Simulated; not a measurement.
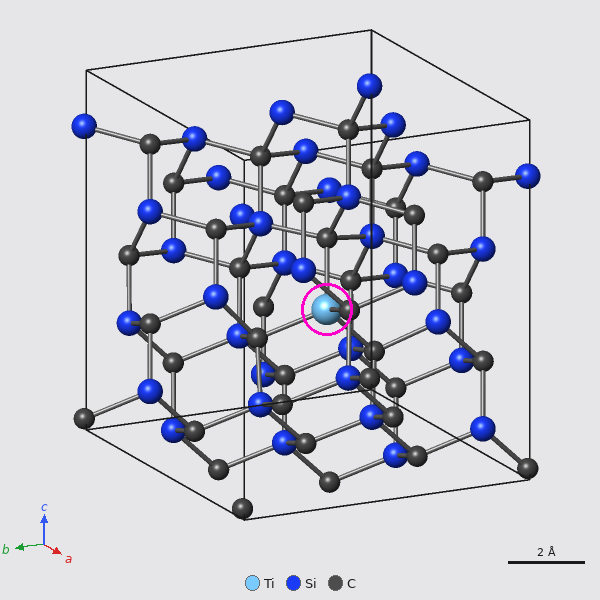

The figure gives a ball-and-stick picture of the atoms, viewed from a general direction. The wireframe shows the supercell. The host is SiC, in a cell of 64 sites, and the cell is neutral. A ring marks the defect's site.

Q: Identify the point defect.

A: Titanium on a silicon site (a substitutional impurity). It is bonded to four C in a tetrahedral arrangement at about 2.0 Å.

Electronic-structure method: DFT PBE, scalar-relativistic, plane waves, PAW. Parameters: a 420 eV plane-wave basis, k-point mesh 2×2×2, Gaussian smearing of 0.01 eV, collinear spins.

Q: Is the defect magnetic?

A: No net moment in this solution.

The atoms were relaxed in the host's cell with the program, DFT PBE, scalar-relativistic, plane waves, PAW.

Timing: the PBE relaxation behind this (64 atoms in its input) needed 2.7 min on 8 threads of Arm Neoverse V2, with a peak memory of 4.7 GiB. The machine was shared with other jobs. The program was a development build.
